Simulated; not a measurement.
# Si: single-point calculation

The run: single-point calculation of Si (R-3m, 2 atoms in the cell). Method and program: DFT PBE+D3(BJ), scalar-relativistic, plane waves, PAW, no spin polarisation.

The structure derives from a Materials Project entry. It belongs to a series of runs on one base structure; here: mode 6 (312.2 1/cm) frozen in, largest displacement +0.105 A. Figures and captions count atoms from 1; the log counts them from 0 in places.

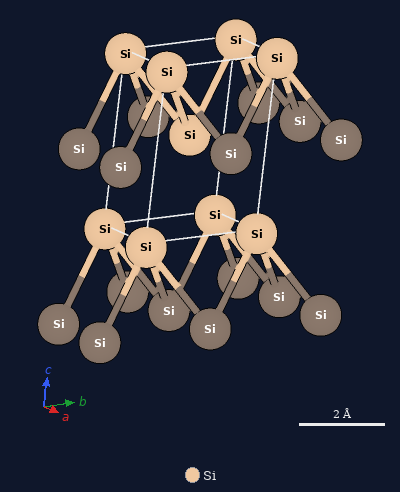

**Figure 1.** The structure as given in the input (ball-and-stick view of the cell of the calculation, seen slightly off an axis; neighbours outside the cell are drawn fainter).

## Input file
```yaml
crystal:
  lattice:
    - [0.0, -1.9005204428, -1.9005204428]
    - [-1.9005204428, 0.0, -1.9005204428]
    - [1.9005204428, 1.9005204428, -3.8010408856]
  atoms:
    - { symbol: Si, position: [0.4920166047, 0.4920166047, 0.5239230944] }
    - { symbol: Si, position: [0.0079833953, 0.0079833953, -0.0239230944] }
basis:
  ecutwfc: 420
kpoints:
  mp_grid: { grid: [24, 24, 26] }
hamiltonian:
  xc: pbe
  dispersion: d3bj
scf:
  occupations: { method: gaussian, width: 0.15 }
output:
  forces: true
  stress: true
  eigenvalues: true
  write_density: true
  write_potential: true
  elf: true
  volumetric_format: npy
```

Launch command:
```bash
dft run input.yaml --threads 2 --pin off --max-ram 5120MiB --backend cpu --events-out ev --progress --plain --runs-dir out
```

## Output
```
Engine: dft, x86_64-unknown-linux-gnu
Pseudopotentials: kind: paw
Pseudopotential: Si, paw, valence charge 4, recommended cutoff 420 eV (normal), Si.paw
Functional definition: PBE
  parameter kappa = 0.804
  parameter beta = 0.06672455060314922
  exchange = pbe_x(kappa = kappa, mu = beta*pi^2/3)
  correlation = pbe_c(beta = beta)
Crystal: 2 atoms, lattice volume = 27.459 Å³
Basis set: ecut = 420 eV, 549 PW (Γ), exchange–correlation on 36×36×64 points (8 copies of the dense FFT grid, shifted against one another)
Bands: 8, of which v1, the nominal top of the filled ones, is band 4 counted from 1 (3 counted from 0)
Symmetry: 4 space group operations
Space group: C2/m (ITA 12), of the structure as read, at distance tolerance 3.0e-5 Å
k-points: 3914 of 14976
Non-local potential: Si, projectors of the file, l = 0: 2, l = 1: 2, l = 2: 2
PAW form: soft (Blöchl's): semilocal exchange-correlation on the pseudo side does not see the compensation charge
PAW one-centre angular grid: Si, 110 points (default); XC on 64 Gauss nodes
Initial density: superposition of atomic densities (neutral atoms: chi_scale 0, normalization atom), corrected by the library's trained network
Initial wavefunctions: pseudopotential atomic-orbital guess
Functional: x = pbe(κ = 0.804, μ = 0.2195149727645171), c = pbe(β = 0.06672455060314922)
SCF iter   1: F=—  HF=-1271.324526 eV  |F-HF|=—  |Δ(HF+E_count)|=         —  Δρ=2.47e-3  dr2=1.22e-3  ethr=1.77e-3  ⟨swp⟩=5.1  Hψ=231738  notcnv=0
preconditioner: auto → none  [metal: Δε(μ)=0.002 eV  Ē_g=10.435 eV  σ=0.150 eV  W_gap=0.01  n_scr=2 (ndim 8)  ℏωp=20.0 eV  f_vac=0.000  D(μ)=0.83/eV (n_scr^D=2)  sad-step TF]
SCF iter   2: F=—  HF=-1271.324662 eV  |F-HF|=—  |Δ(HF+E_count)|=   1.35e-4  Δρ=1.51e-3  dr2=4.67e-4  ethr=1.53e-5  ⟨swp⟩=1.4  Hψ=65430  notcnv=0
SCF iter   3: F=—  HF=-1271.324680 eV  |F-HF|=—  |Δ(HF+E_count)|=   1.83e-5  Δρ=5.97e-5  dr2=2.91e-7  ethr=5.84e-6  ⟨swp⟩=2.0  Hψ=45117  notcnv=0
SCF iter   4: F=—  HF=-1271.324675 eV  |F-HF|=—  |Δ(HF+E_count)|=   5.11e-6  Δρ=2.00e-5  dr2=3.39e-7  ethr=3.63e-9  ⟨swp⟩=2.6  Hψ=45838  notcnv=0
SCF iter   5: F=—  HF=-1271.324675 eV  |F-HF|=—  |Δ(HF+E_count)|=   4.87e-8  Δρ=1.13e-5  dr2=1.20e-7  ethr=3.63e-9  ⟨swp⟩=2.0  Hψ=40342  notcnv=0
SCF iter   6: F=-1271.324675 eV  HF=-1271.324675 eV  |F-HF|=1.02e-8  |Δ(HF+E_count)|=   2.93e-8  Δρ=3.65e-6  dr2=1.23e-8  ethr=1.25e-9  ⟨swp⟩=7.9  Hψ=153702  notcnv=0
SCF 1 converged in 6 iterations: F = -1271.324675 eV  dr2 = 1.23e-8
  greatest PAW one-centre occupation: 0.675 electrons in one spin orbital (limit 2), on the Si atom at site 1 (counted from 0), in its partial waves of l = 0
```

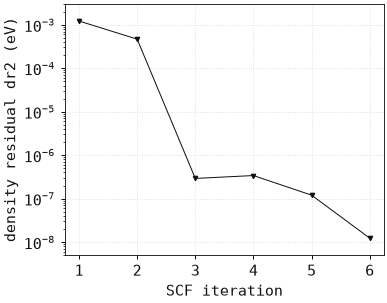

**Figure 2.** Convergence of the self-consistent field: density residual dr2 against the SCF iteration. The residual falls almost steadily, with no more than small rises.

```
SCF converged after 6 iterations
Free energy (F): -1271.324675 eV
Harris-Foulkes:  -1271.324675 eV  (|F-HF|=1.02e-8)
Internal energy: -1271.315261 eV  (E = F + TS)
E sigma→0 (E₀):  -1271.319968 eV
Entropy (-TS):   -0.009413 eV (-4.707 meV/atom)
Fermi energy:    11.450453 eV
--- Per-component energies (eV) ---
  E_band       = 44.056359
  E_kinetic    = 84.947150
  E_local      = 4.888831  (includes V_loc(G=0)·N_el)
  E_nonlocal   = 51.050404
  E_hartree    = 2.157887
  E_xc         = -113.230431
  E_vxc        = -97.236837  (∫ρ·V_xc dr)
  E_paw        = -1024.427673  (= ΣΔE_a)
  E_vpaw       = -3.908733  (= ΣTr[D̂ρ^β])
  E_aug_tail   = 0.000014  (compensation charges beyond the density's cutoff)
  E_ewald      = -275.797074
  E_disp       = -0.904368  (pairwise vdW)
  E_smearing   = -0.009413  (= −TS)
  E_closure    = 0.000000  (closes the sum)
  Σ components = -1271.324675   (vs F -1271.324675, Δ=0.00e0)
--- Forces (eV/Å), atoms counted from 1 ---
  atom   1  Si    -0.65206612    -0.65206612     0.65236904
  atom   2  Si     0.65206612     0.65206612    -0.65236904
  max |Σ_I F_I| component: 1.11e-16 eV/Å
--- Stress (GPa, compression-positive) ---
        2.381645       0.385018      -0.382096
        0.385018       2.381645      -0.382096
       -0.382096      -0.382096       2.336590
  P = ⅓ Tr σ = 2.3666 GPa (23.666 kbar)
--- Band table (eV; the first three rows and the last of 3914) ---
  k-point 0: bands = ["-3.6542", "3.6977", "4.2944", "20.1631", "20.1633", "21.9947", "21.9949", "23.1977"]
  k-point 1: bands = ["-3.6441", "3.3785", "4.6343", "20.1592", "20.1594", "21.9895", "21.9897", "22.7045"]
  k-point 2: bands = ["-3.6137", "2.8934", "5.1817", "20.1481", "20.1483", "21.9675", "21.9677", "21.9771"]
  k-point 3913: bands = ["2.9462", "3.2792", "7.9933", "8.4604", "12.6623", "13.2743", "15.5140", "17.2649"]
```

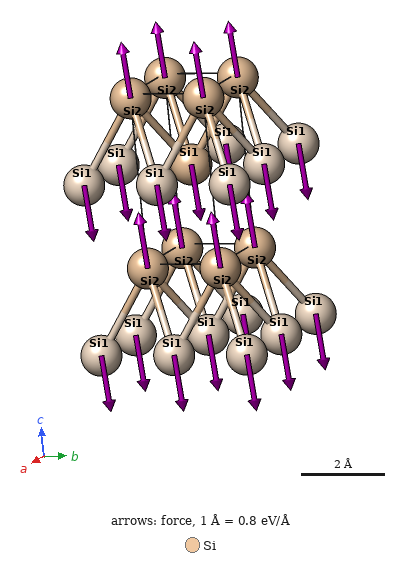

**Figure 3.** Forces on the atoms as pink arrows (ball-and-stick view of the cell of the calculation, seen slightly off an axis; neighbours outside the cell are drawn fainter; atoms are numbered from 1 in the order of the input). The largest act on Si1, Si2 (1.13 eV/Å). The geometry is not a stationary point of this energy.

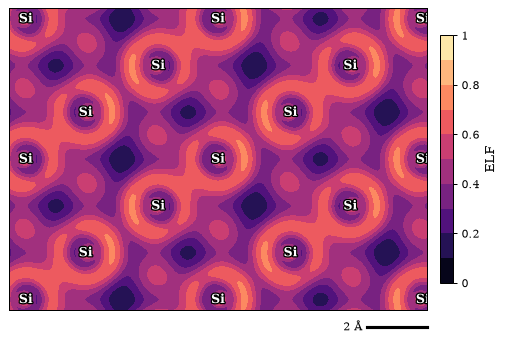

**Figure 4.** ELF on the (110) plane of the conventional cell. Atoms in the plane: Si. Si–Si (2.52 Å): the ELF peaks at about 0.70 between the atoms. In a PAW calculation such maps are meaningful between the atoms, not at the nuclei.

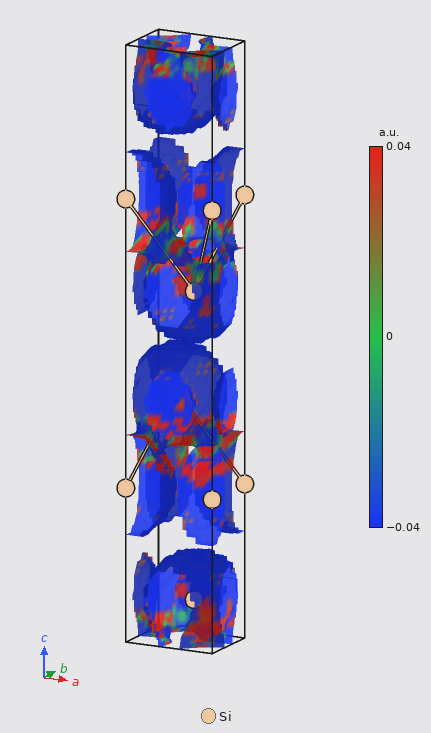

**Figure 5.** Non-covalent interaction (NCI) plot: the surface where the reduced density gradient is 0.5, for densities under 0.05 a.u., coloured by sign(λ₂)ρ; seen slightly off an axis. The outline is the cell set on symmetry axes. Extended surface: van der Waals contact with attractive (blue) spots.

## Results in brief

- outcome: converged
- space group (tolerance 0.01 Å): R-3m (166)
- electrons treated: 8
- free energy: −1271.3247 eV
- Fermi energy: 11.450 eV
- gap on the k-point mesh: none (metallic)
- pressure: 2.37 GPa
- largest force (length of the vector): 1.130 eV/Å
- hardware: 2 threads of Intel Xeon @ 2.70GHz, 189 GiB of memory available, shared host
- wall time: 41 s (CPU time 78 s)
- peak memory: 1.2 GiB
